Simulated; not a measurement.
## Single-point calculation of SrLaCuO₄ (part 1 of 2)

- system: SrLaCuO₄ (21 atoms in the cell)
- method: DFT PBEsol+U, scalar-relativistic, plane waves, PAW, Ueff = 4 eV on Cu d, no spin polarisation

The structure derives from a Materials Project entry. It belongs to a series of runs on one base structure; here: the perfect crystal in a cell of 21 atoms. Figures and captions count atoms from 1; the log counts them from 0 in places.

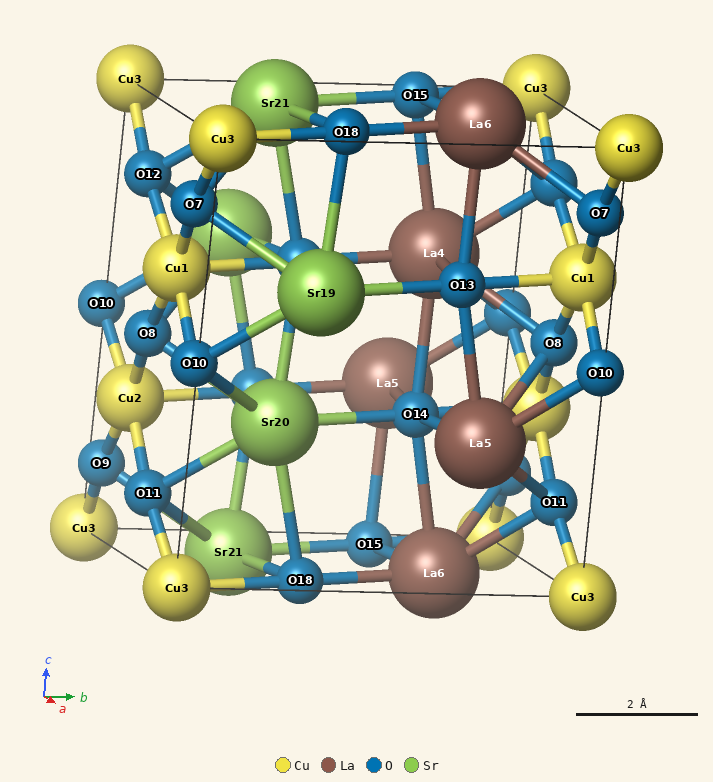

*The input geometry (ball-and-stick view of the cell of the calculation, seen slightly off an axis; atoms are numbered from 1 in the order of the input). An atom can appear more than once, as a periodic image.*

### The input
```yaml
crystal:
  lattice:
    - [-3.8132932388, -3.8132932388, 0.0]
    - [-1.9066466194, -1.9066466194, 6.2199478987]
    - [-7.6265864776, 3.8132932388, 0.0]
  atoms:
    - { symbol: Cu, position: [0.6639679607, 0.0053974119, 0.6666666667] }
    - { symbol: Cu, position: [0.3306346274, 0.0053974119, 0.3333333333] }
    - { symbol: Cu, position: [0.997301294, 0.0053974119, 0.0] }
    - { symbol: La, position: [0.3064608944, 0.7204115446, 0.6666666667] }
    - { symbol: La, position: [0.973127561, 0.7204115446, 0.3333333333] }
    - { symbol: La, position: [0.6397942277, 0.7204115446, 0.0] }
    - { symbol: O, position: [0.8384963898, 0.9896738871, 0.8333333333] }
    - { symbol: O, position: [0.5051630564, 0.9896738871, 0.5] }
    - { symbol: O, position: [0.1718297231, 0.9896738871, 0.1666666667] }
    - { symbol: O, position: [0.0051630564, 0.9896738871, 0.5] }
    - { symbol: O, position: [0.6718297231, 0.9896738871, 0.1666666667] }
    - { symbol: O, position: [0.3384963898, 0.9896738871, 0.8333333333] }
    - { symbol: O, position: [0.832152524, 0.6690282854, 0.6666666667] }
    - { symbol: O, position: [0.4988191906, 0.6690282854, 0.3333333333] }
    - { symbol: O, position: [0.1654858573, 0.6690282854, 1.0] }
    - { symbol: O, position: [0.4928368587, 0.3476596159, 0.6666666667] }
    - { symbol: O, position: [0.1595035254, 0.3476596159, 0.3333333333] }
    - { symbol: O, position: [0.8261701921, 0.3476596159, 0.0] }
    - { symbol: Sr, position: [0.0275889827, 0.2781553679, 0.6666666667] }
    - { symbol: Sr, position: [0.6942556494, 0.2781553679, 0.3333333333] }
    - { symbol: Sr, position: [0.360922316, 0.2781553679, 0.0] }
basis:
  ecutwfc: 420
  xc_grid: 2
kpoints:
  mp_grid: { grid: [5, 5, 5], shift: [0.0, 0.0, 0.0] }
hamiltonian:
  xc: pbesol
  hubbard: { sites: [{ species: Cu, l: d, u_eff: 4.0 }] }
scf:
  occupations: { method: gaussian, width: 0.05 }
output:
  forces: true
  stress: true
  eigenvalues: true
```

Machine: 8 threads of Arm Neoverse N1, 24 GiB of memory available, shared host.

Launch command:
```bash
dft run input.yaml --threads 8 --pin off --max-ram 14336MiB --backend cpu --events-out ev --progress --plain --runs-dir out
```

### Output
```
Cu: projections on atomic orbitals take those of the free atom [Ne] 3s2 3p6 3d10 4s1, of charge +0.00 (hamiltonian.pseudopotentials.projection_atoms); the dataset's partial waves leave at most 2.0e-6 of an orbital's norm unspanned inside its sphere
La: projections on atomic orbitals take those of the free atom [Kr 4d10] 4f0 5s2 5p6 5d1 6s2, of charge +0.00 (hamiltonian.pseudopotentials.projection_atoms); the dataset's partial waves leave at most 1.9e-5 of an orbital's norm unspanned inside its sphere
O: projections on atomic orbitals take those of the free atom [He] 2s2 2p4, of charge +0.00 (hamiltonian.pseudopotentials.projection_atoms); the dataset's partial waves leave at most 1.9e-8 of an orbital's norm unspanned inside its sphere
Sr: projections on atomic orbitals take those of the free atom [Ar 3d10] 4s2 4p6 5s2, of charge +0.00 (hamiltonian.pseudopotentials.projection_atoms); the dataset's partial waves leave at most 2.8e-6 of an orbital's norm unspanned inside its sphere
Engine: dft, aarch64-unknown-linux-gnu
Pseudopotentials: kind: paw
Pseudopotential: Cu, paw, valence charge 19, recommended cutoff 420 eV (normal), Cu.paw
Pseudopotential: La, paw, valence charge 11, recommended cutoff 420 eV (normal), La.paw
Pseudopotential: O, paw, valence charge 6, recommended cutoff 420 eV (normal), O.paw
Pseudopotential: Sr, paw, valence charge 10, recommended cutoff 420 eV (normal), Sr.paw
Functional definition: PBEsol
  exchange = pbesol_x
  correlation = pbesol_c
Crystal: 21 atoms, lattice volume = 271.337 Å³
Basis set: ecut = 420 eV, 5299 PW (Γ), exchange–correlation on 80×96×120 points (8 copies of the dense FFT grid, shifted against one another)
Bands: 117, of which v1, the nominal top of the filled ones, is band 96 counted from 1 (95 counted from 0)
Symmetry: 12 space group operations
Space group: I4mm (ITA 107), of the structure as read, at distance tolerance 6.5e-5 Å
k-points: 27 of 125 (time reversal used)
Non-local potential: Cu, projectors of the file, l = 0: 3, l = 1: 2, l = 2: 3, l = 3: 1
Non-local potential: La, projectors of the file, l = 0: 3, l = 1: 2, l = 2: 2, l = 3: 3
Non-local potential: O, projectors of the file, l = 0: 2, l = 1: 2, l = 2: 1
Non-local potential: Sr, projectors of the file, l = 0: 3, l = 1: 2, l = 2: 2
PAW form: soft (Blöchl's): semilocal exchange-correlation on the pseudo side does not see the compensation charge
PAW frozen core: Cu, regenerated for the run's functional, and the local potential with it (the file was generated under x = pbe(κ = 0.804, μ = 0.2195149727645171), c = pbe(β = 0.06672455060314922))
PAW frozen core: La, regenerated for the run's functional, and the local potential with it (the file was generated under x = pbe(κ = 0.804, μ = 0.2195149727645171), c = pbe(β = 0.06672455060314922))
PAW frozen core: O, regenerated for the run's functional, and the local potential with it (the file was generated under x = pbe(κ = 0.804, μ = 0.2195149727645171), c = pbe(β = 0.06672455060314922))
PAW frozen core: Sr, regenerated for the run's functional, and the local potential with it (the file was generated under x = pbe(κ = 0.804, μ = 0.2195149727645171), c = pbe(β = 0.06672455060314922))
PAW one-centre angular grid: Cu, 590 points (default); XC on 64 Gauss nodes
PAW one-centre angular grid: La, 590 points (default); XC on 64 Gauss nodes
PAW one-centre angular grid: O, 110 points (default); XC on 64 Gauss nodes
PAW one-centre angular grid: Sr, 110 points (default); XC on 64 Gauss nodes
Initial density: superposition of atomic densities (chi_scale 0.1, normalization cell, long waves of neutral atoms under a Hubbard term (reshape's long-wave potential 0.08 eV rms, cloud 2.73 Å wide))
Initial wavefunctions: pseudopotential atomic-orbital guess
Functional: x = pbesol(κ = 0.804, μ = 0.12345679012345678), c = pbesol(β = 0.046)
SCF iter   1: F=—  HF=-55478.171457 eV  |F-HF|=—  |Δ(HF+E_count)|=         —  Δρ=1.19e-1  dr2=4.41e1  ethr=3.10e-3  ⟨swp⟩=7.2  Hψ=13244  notcnv=0
preconditioner: auto → Kerker (q_TF=auto, 2.575 Å⁻¹)  [metal: Δε(μ)=0.016 eV  Ē_g=9.982 eV  σ=0.050 eV  W_gap=0.18  n_scr=80 (ndim 8)  ℏωp=28.2 eV  f_vac=0.000  D(μ)=5.53/eV (n_scr^D=30)]
SCF iter   2: F=—  HF=-55473.888474 eV  |F-HF|=—  |Δ(HF+E_count)|=    4.28e0  Δρ=5.17e-2  dr2=5.71e0  ethr=3.10e-3  ⟨swp⟩=3.4  Hψ=6704  notcnv=0  defer=411
SCF iter   3: F=—  HF=-55472.860822 eV  |F-HF|=—  |Δ(HF+E_count)|=    1.03e0  Δρ=5.70e-2  dr2=1.03e1  ethr=2.97e-3  ⟨swp⟩=3.1  Hψ=6511  notcnv=0  defer=392
SCF iter   4: F=—  HF=-55471.348655 eV  |F-HF|=—  |Δ(HF+E_count)|=    1.51e0  Δρ=1.76e-2  dr2=1.08e0  ethr=2.97e-3  ⟨swp⟩=2.3  Hψ=4509  notcnv=0  defer=393
SCF iter   5: F=—  HF=-55471.036295 eV  |F-HF|=—  |Δ(HF+E_count)|=   3.12e-1  Δρ=1.16e-2  dr2=3.54e-1  ethr=5.65e-4  ⟨swp⟩=3.0  Hψ=5556  notcnv=0  defer=400
SCF iter   6: F=—  HF=-55471.081307 eV  |F-HF|=—  |Δ(HF+E_count)|=   4.50e-2  Δρ=1.29e-2  dr2=3.14e-1  ethr=1.84e-4  ⟨swp⟩=3.0  Hψ=4348  notcnv=0  defer=400
SCF iter   7: F=—  HF=-55471.027536 eV  |F-HF|=—  |Δ(HF+E_count)|=   5.38e-2  Δρ=1.94e-3  dr2=1.46e-2  ethr=1.63e-4  ⟨swp⟩=2.9  Hψ=5000  notcnv=0  defer=399
SCF iter   8: F=—  HF=-55471.029912 eV  |F-HF|=—  |Δ(HF+E_count)|=   2.38e-3  Δρ=1.30e-3  dr2=6.45e-3  ethr=7.60e-6  ⟨swp⟩=2.0  Hψ=4189  notcnv=0  defer=399
SCF iter   9: F=—  HF=-55471.029424 eV  |F-HF|=—  |Δ(HF+E_count)|=   4.88e-4  Δρ=5.62e-4  dr2=1.45e-3  ethr=3.36e-6  ⟨swp⟩=2.0  Hψ=3831  notcnv=0  defer=399
SCF iter  10: F=—  HF=-55471.029294 eV  |F-HF|=—  |Δ(HF+E_count)|=   1.31e-4  Δρ=7.24e-4  dr2=1.80e-3  ethr=7.56e-7  ⟨swp⟩=2.0  Hψ=4706  notcnv=0  defer=399
SCF iter  11: F=—  HF=-55471.029030 eV  |F-HF|=—  |Δ(HF+E_count)|=   2.63e-4  Δρ=1.73e-4  dr2=1.20e-4  ethr=7.56e-7  ⟨swp⟩=2.0  Hψ=3739  notcnv=0  defer=399
SCF iter  12: F=—  HF=-55471.029035 eV  |F-HF|=—  |Δ(HF+E_count)|=   4.53e-6  Δρ=2.67e-4  dr2=1.35e-4  ethr=6.26e-8  ⟨swp⟩=2.1  Hψ=4958  notcnv=0  defer=399
SCF iter  13: F=—  HF=-55471.029013 eV  |F-HF|=—  |Δ(HF+E_count)|=   2.21e-5  Δρ=1.33e-4  dr2=2.80e-5  ethr=6.26e-8  ⟨swp⟩=2.0  Hψ=5269  notcnv=0  defer=399
SCF iter  14: F=—  HF=-55471.029052 eV  |F-HF|=—  |Δ(HF+E_count)|=   3.96e-5  Δρ=3.62e-5  dr2=2.24e-6  ethr=1.46e-8  ⟨swp⟩=2.0  Hψ=4187  notcnv=0  defer=402
SCF iter  15: F=—  HF=-55471.029052 eV  |F-HF|=—  |Δ(HF+E_count)|=   1.62e-7  Δρ=9.29e-6  dr2=1.93e-7  ethr=1.16e-9  ⟨swp⟩=2.0  Hψ=4193  notcnv=0  defer=402
SCF iter  16: F=-55471.029052 eV  HF=-55471.029052 eV  |F-HF|=2.94e-9  |Δ(HF+E_count)|=   2.16e-8  Δρ=1.76e-6  dr2=8.11e-9  ethr=5.21e-11  ⟨swp⟩=13.0  Hψ=17331  notcnv=0
SCF 1 converged in 16 iterations: F = -55471.029052 eV  dr2 = 8.11e-9
  greatest PAW one-centre occupation: 1.000 electrons in one spin orbital (limit 2), on the Cu atom at site 2 (counted from 0), in its partial waves of l = 0
```

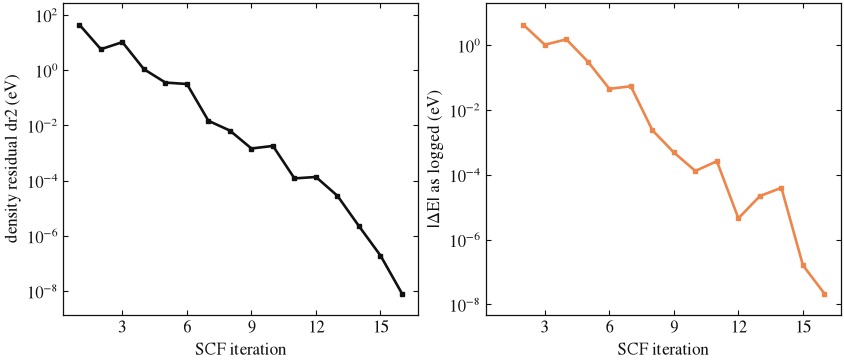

*Convergence of the self-consistent field: density residual dr2 and size of the energy change against the SCF iteration.*

The residual falls almost steadily, with no more than small rises.

```
SCF converged after 16 iterations
Free energy (F): -55471.029052 eV
Harris-Foulkes:  -55471.029052 eV  (|F-HF|=2.94e-9)
Internal energy: -55471.019966 eV  (E = F + TS)
E sigma→0 (E₀):  -55471.024509 eV
Entropy (-TS):   -0.009086 eV (-0.433 meV/atom)
Fermi energy:    11.010112 eV
--- Per-component energies (eV) ---
  E_band       = -1405.758976
  E_kinetic    = 4306.964907
  E_local      = -25008.700479  (includes V_loc(G=0)·N_el)
  E_nonlocal   = 2651.328627
  E_hartree    = 10583.147085
  E_xc         = -2080.849108
  E_vxc        = -2407.200812  (∫ρ·V_xc dr)
  E_hubbard    = 3.500408  (on-site DFT+U / exact-exchange correction)
  E_vhub       = -48.787362  (the Hubbard potential's part of the band-sum identity)
  E_paw        = -30609.895786  (= ΣΔE_a)
  E_vpaw       = -2065.681589  (= ΣTr[D̂ρ^β])
  E_aug_tail   = 0.029577  (compensation charges beyond the density's cutoff)
  E_ewald      = -15318.498829
  E_core_change = 1.953632  (= ΣΔE_core)
  E_smearing   = -0.009086  (= −TS)
  E_closure    = 0.000000  (closes the sum)
  Σ components = -55471.029052   (vs F -55471.029052, Δ=0.00e0)
```

Time and hardware: the PBEsol+U single point behind this (21 atoms in its input) took 50 s of wall time on 8 threads of Arm Neoverse N1. The machine was shared with other jobs. The program was a development build.
